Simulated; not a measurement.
VSn$_{7}$O$_{16}$ (cell with a defect)

Input file:

```
crystal:
  lattice:
    - [-4.8271899931, 4.8271899931, 0.0]
    - [-4.8271899931, -4.8271899931, 0.0]
    - [4.8271899931, 0.0, 6.4763047095]
  atoms:
    - { symbol: V, position: [0.625, 0.125, 0.25], spin: 2.0 }
    - { symbol: Sn, position: [0.875, 0.375, 0.75] }
    - { symbol: Sn, position: [0.125, 0.625, 0.25] }
    - { symbol: Sn, position: [0.375, 0.875, 0.75] }
    - { symbol: Sn, position: [0.5, 0.5, 0.0] }
    - { symbol: Sn, position: [0.75, 0.75, 0.5] }
    - { symbol: Sn, position: [0.0, 1.0, 0.0] }
    - { symbol: Sn, position: [0.25, 0.25, 0.5] }
    - { symbol: O, position: [0.9315765205, 0.125, 0.25] }
    - { symbol: O, position: [0.1815765205, 0.375, 0.75] }
    - { symbol: O, position: [0.4315765205, 0.625, 0.25] }
    - { symbol: O, position: [0.6815765205, 0.875, 0.75] }
    - { symbol: O, position: [0.3184234795, 0.125, 0.25] }
    - { symbol: O, position: [0.5684234795, 0.375, 0.75] }
    - { symbol: O, position: [0.8184234795, 0.625, 0.25] }
    - { symbol: O, position: [0.0684234795, 0.875, 0.75] }
    - { symbol: O, position: [0.5, 0.1934234795, 0.0] }
    - { symbol: O, position: [0.75, 0.4434234795, 0.5] }
    - { symbol: O, position: [0.0, 0.6934234795, 0.0] }
    - { symbol: O, position: [0.25, 0.9434234795, 0.5] }
    - { symbol: O, position: [0.5, 0.8065765205, 0.0] }
    - { symbol: O, position: [0.75, 0.0565765205, 0.5] }
    - { symbol: O, position: [0.0, 0.3065765205, 0.0] }
    - { symbol: O, position: [0.25, 0.5565765205, 0.5] }
  host:
    lattice:
      - [4.8271899931, 0.0, 0.0]
      - [0.0, 4.8271899931, 0.0]
      - [0.0, 0.0, 3.2381523548]
    atoms:
      - { symbol: Sn, position: [0.5, 0.5, 0.5] }
      - { symbol: Sn, position: [0.0, 0.0, 0.0] }
      - { symbol: O, position: [0.1934234795, 0.8065765205, 0.5] }
      - { symbol: O, position: [0.8065765205, 0.1934234795, 0.5] }
      - { symbol: O, position: [0.3065765205, 0.3065765205, 0.0] }
      - { symbol: O, position: [0.6934234795, 0.6934234795, 0.0] }
basis:
  ecutwfc: 420
  xc_grid: 2
kpoints:
  mp_grid: { grid: [3, 3, 3], shift: [0.0, 0.0, 0.0] }
hamiltonian:
  xc: pbe
scf:
  occupations: { method: gaussian, width: 0.02 }
  lower_state_search: "off"
output:
  forces: true
  stress: false
  eigenvalues: true
  populations: true
  charged_corrections:
    defect_position: [0.625, 0.125, 0.25]
    epsilon: [[14.0244, 0.0, 0.0], [0.0, 14.0244, 0.0], [0.0, 0.0, 10.8933]]
  write_density: true
  write_potential: true
  elf: true
  volumetric_format: npy
magnetization:
  spin_polarized: true
relax:
  adjacent_minimum: "off"
  f_tol: 0.03
  max_steps: 40
```

Launched as:

```sh
dft run input.yaml --threads 8 --pin off --max-ram 16384MiB --backend cpu --events-out ev --progress --plain --runs-dir out
```

The fields are those of the run's last geometry, not of the input's.

Spin-polarised.

These are results of DFT PBE, scalar-relativistic, plane waves, PAW, not measurements.

Core electrons are frozen (PAW), and the valence fields are smoothed inside the atomic spheres.

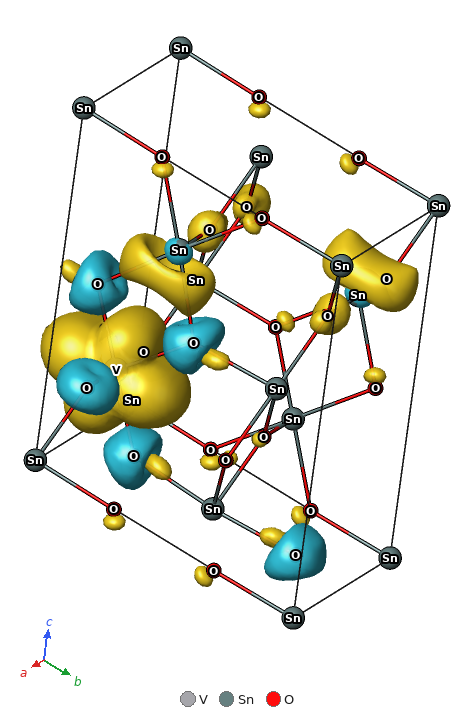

Figure 1. Isosurfaces of the spin density (up minus down) at +0.004 (yellow) and −0.004 e/Å³ (cyan), seen slightly off an axis. Sticks mark near contacts.

Question: Which atoms carry the moments, and with what signs?

Answer: The spin density sits on V: +0.8 μB in one cell of 24 atoms: a single local moment. The cell of the calculation (24 atoms) carries 0.9 μB of net spin moment.

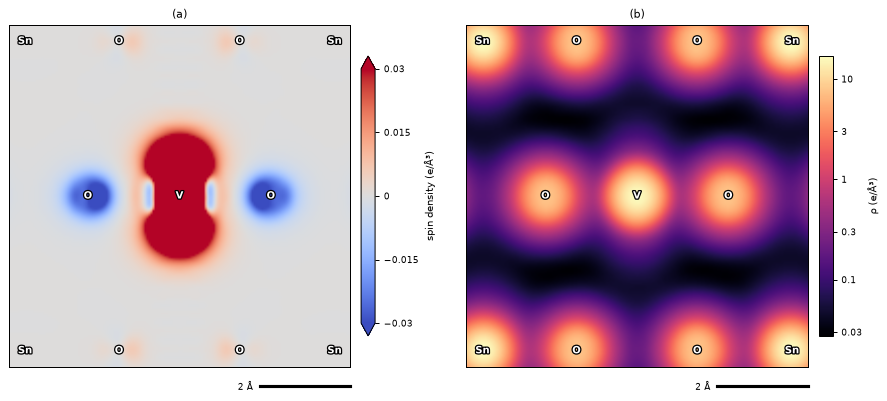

Figure 2. (a) magnetisation density (up minus down); (b) valence pseudo-density on the (001) plane of the calculation cell.

Question: What does the map show?

Answer: The plane passes through V, Sn and O nuclei. Sn–O (2.08 Å): ρ is about 0.63 e/Å³ halfway. V–O (2.02 Å): ρ is about 0.59 e/Å³ halfway. Between the atoms the lowest density in this plane is 0.03 e/Å³.

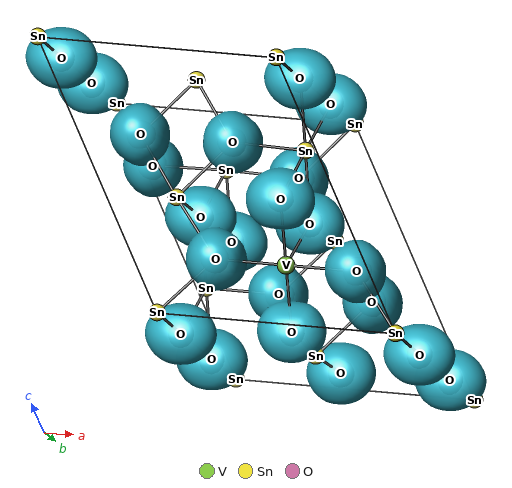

Figure 3. Isosurface of the ELF at 0.7 (cyan), seen at an oblique angle. Only the valence region is drawn (cores and ρ < 0.01 e/Å³ removed). Sticks mark near contacts.

Question: Describe the localisation domains.

Answer: At this value the surface marks out 16 regions wrapped around O (the valence shell of each), counted in one cell of 24 atoms. Any copies at cell faces, edges or corners count once. Along the contacts the grid gives the following. V–O (1.97 Å): the ELF peaks at about 0.85 in the valence shell of O, 0.6 Å from its nucleus, and is about 0.20 at the midpoint: no shared electron pair shows on this line. Sn–O (2.08 Å): the ELF peaks at about 0.80 in the valence shell of O, 0.6 Å from its nucleus, and is about 0.25 at the midpoint; no localised pair shows between them.

Question: Does the calculation make it a metal, or give it a gap?

Answer: It has no gap at the Fermi level at this level of theory.

The PBE relaxation behind this (24 atoms in its input) needed 56 s (wall time) on 8 threads of Arm Neoverse V1, with a peak memory of 1.8 GiB. The machine was shared with other jobs. The program was a development build.
